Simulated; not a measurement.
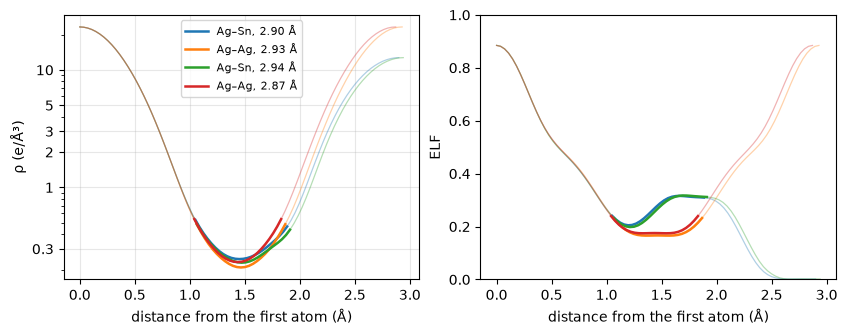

*Ag₃Sn. Valence electron density and ELF along straight lines between neighbouring atoms. Thin, pale parts lie inside the atomic spheres.*

Space group Pmmn; PAW files of the earlier set (soft_1).

Computed with DFT LDA, scalar-relativistic, plane waves, PAW.

In a PAW calculation such maps are meaningful between the atoms, not at the nuclei.

Input

```
crystal:
  lattice:
    - [4.7802, 0.0, 0.0]
    - [0.0, 5.968, 0.0]
    - [0.0, 0.0, 5.1843]
  atoms:
    - { symbol: Ag, position: [0.0, 0.75, 0.3369] }
    - { symbol: Ag, position: [0.0, 0.25, 0.3369] }
    - { symbol: Ag, position: [0.5, 0.25, 0.6631] }
    - { symbol: Ag, position: [0.5, 0.75, 0.6631] }
    - { symbol: Ag, position: [0.5, 0.0, 0.1723] }
    - { symbol: Ag, position: [0.0, 0.5, 0.8277] }
    - { symbol: Sn, position: [0.0, 0.0, 0.8313] }
    - { symbol: Sn, position: [0.5, 0.5, 0.1687] }
scf:
  occupations: { method: gaussian, width: 0.1 }
output:
  forces: true
  stress: true
  eigenvalues: true
  write_density: true
  write_potential: true
  elf: true
  volumetric_format: npy
kpoints:
  mp_grid: { grid: [10, 8, 10] }
hamiltonian:
  xc: lda
  pseudopotentials: { kind: paw, paw: { folder: soft_1 } }
relax:
  f_tol: 0.003
  max_steps: 60
  cell: { stress_tol: 0.02 }
```

Command:

```sh
dft run input.yaml --threads 8 --pin off --max-ram 16384MiB --backend cpu --events-out ev --progress --plain --runs-dir out
```

Below, planes, directions and counts refer to the conventional cell (a = 4.70 Å, b = 5.88 Å, c = 5.07 Å, α = 90.00°, β = 90.00°, γ = 90.00°).

The fields are those of the relaxed geometry.

Question: What can be read from the curves?

Answer: Ag–Sn (2.90 Å): the density is about 0.25 e/Å³ at the midpoint; the ELF is about 0.25 at the midpoint; no shared electron pair shows on this line.
Ag–Ag (2.93 Å): the density is about 0.21 e/Å³ at the midpoint; the ELF is about 0.15 at the midpoint (no shared electron pair shows on this line).
Ag–Sn (2.94 Å): ρ is about 0.23 e/Å³ halfway; the ELF is about 0.25 at the midpoint (no shared electron pair shows on this line).
Ag–Ag (2.87 Å): ρ at the midpoint is about 0.23 e/Å³; the ELF is about 0.20 at the midpoint: no localised pair shows between them.

The LDA cell relaxation behind this (8 atoms in its input) took 4.6 min (wall time) on 8 threads of Arm Neoverse N1, with a peak memory of 1.9 GiB. The host was shared, so the time is rough. The program was a development build.
